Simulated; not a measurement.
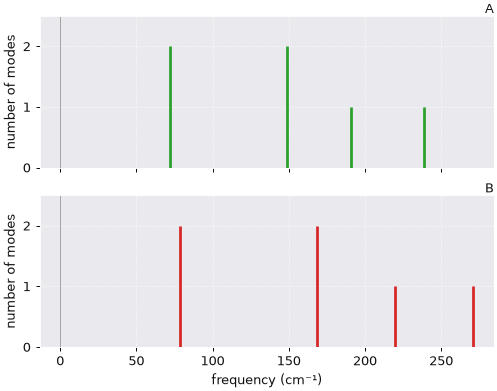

The figure compares two calculations of the zone-centre optical phonon frequencies (the three acoustic modes are left out). The first is for Ga₂Cu, space group P4/mmm (No. 123).

The given structure:
```xyz
3
Lattice="2.7245 0.0000 0.0000 0.0000 2.7245 0.0000 0.0000 0.0000 5.6604" Properties=species:S:1:pos:R:3 pbc="T T T"
Ga    1.3622    1.3622    1.6204
Ga    1.3622    1.3622    4.0399
Cu    0.0000    0.0000    0.0000
```

How it was computed, with an electronic-structure code: harmonic phonon frequencies at the zone centre with atoms at rest in the given cell, without the long-range term of polar modes, the three translations left out, imaginary frequencies are negative; plane waves with PAW datasets, Γ-centred k mesh. Level: PBEsol, no spin polarisation.

```
       setting            value
   wave cutoff           420 eV
        k mesh          16×16×8
   occupations      Fermi–Dirac
smearing width          0.15 eV
      pressure            8 GPa
 phonon method  linear response
```

In the second, the cell is expanded by 7.5 % in volume, to 15.06 Å³/atom, with shape and atoms relaxed (pressure 0 GPa against 8).

> Which of A and B is the second calculation, and what did the change do?

A. The highest mode falls from 271.1 to 238.5 cm⁻¹ (−12 %) and the lowest optical mode falls from 78.6 to 72.0 cm⁻¹ (−8.4 %). The shift of the highest mode amounts to a Grüneisen parameter of 1.77.

For both, limits of the calculation: metal sensitive to the k mesh.

Cost: of two timed runs behind this (PBEsol phonon), the shorter needed 3.2 min of wall time and the longer 3.9 min, on one thread of Arm Neoverse V2. Launch command: `dft run input.yaml --threads 1 --pin off --max-ram 3072MiB --backend cpu --events-out ev --progress --plain --runs-dir out`. The hosts were shared, so the times are rough. The program was a development build.
